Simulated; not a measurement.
The calculation's input:

```
crystal:
  lattice:
    - [3.4102846058, 0.0, 0.0]
    - [-1.7051423029, 2.9533931028, 0.0]
    - [0.0, 0.0, 6.3569960212]
  atoms:
    - { symbol: Ta, position: [0.0, 0.0, 0.010597] }
    - { symbol: Se, position: [0.6666666667, 0.3333333333, 0.743908] }
    - { symbol: S, position: [0.3333333333, 0.6666666667, 0.245495] }
hamiltonian:
  xc: pbe
  pseudopotentials: { kind: paw }
kpoints:
  mp_grid: { grid: [9, 9, 4] }
scf:
  occupations: { method: fermi_dirac, width: 0.05 }
output:
  forces: true
  stress: true
  eigenvalues: true
  write_density: true
  write_potential: true
  elf: true
  volumetric_format: npy
```

Command:

```sh
dft run input.yaml --threads 2 --pin off --max-ram 5120MiB --backend cpu --events-out ev --progress --plain --runs-dir out
```

Below, planes, directions and counts refer to the conventional cell (a = 3.41 Å, b = 3.41 Å, c = 6.36 Å, α = 90.00°, β = 90.00°, γ = 120.00°).

Space group P3m1; a structure from a database of computed crystals, not necessarily the ambient phase.

These are results of an electronic-structure code, Kohn-Sham DFT of a periodic cell, PBE, built-in PAW, not measurements.

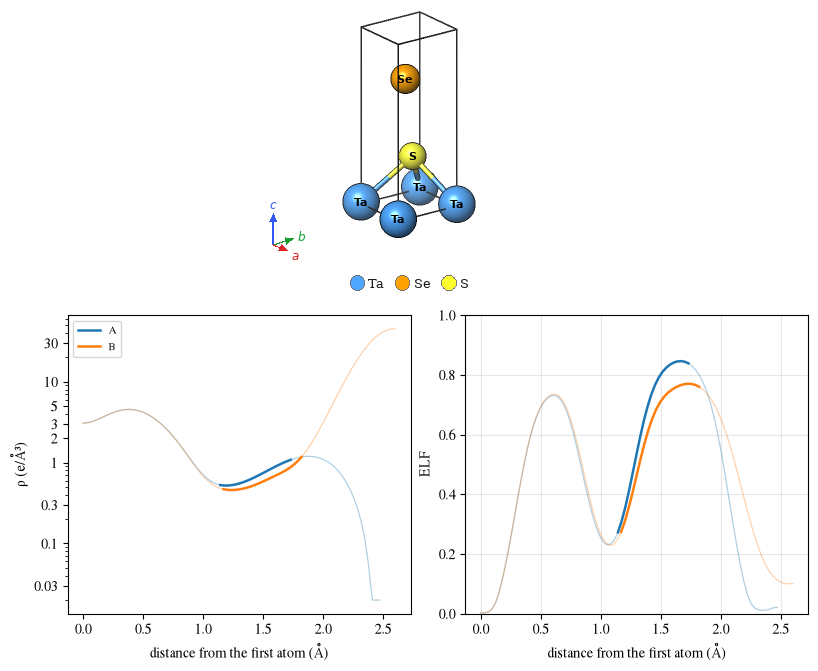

TaSeS. Valence charge density (pseudo) and ELF along straight lines between neighbouring atoms. Thin, pale parts lie inside the atomic spheres. The structure is drawn too.

The density is the valence pseudo-density of a PAW calculation; it isn't the true density close to the nuclei.

Which curve belongs to which contact (Ta–S and Ta–Se)? The first atom named is at distance zero.

Answer. Curve A: Ta–S (2.47 Å): ρ is about 0.53 e/Å³ halfway; the ELF peaks at about 0.85 in the valence shell of S, 0.8 Å from its nucleus, and is about 0.40 at the midpoint. Curve B: Ta–Se (2.60 Å): the density is about 0.47 e/Å³ at the midpoint; the ELF is about 0.45 at the midpoint.

The PBE single point behind this (3 atoms in its input) took 5.5 s (wall time) on 2 threads of Intel Xeon at 2.7 GHz, with a peak memory of 0.43 GiB. The host was shared, and the program was a development build.
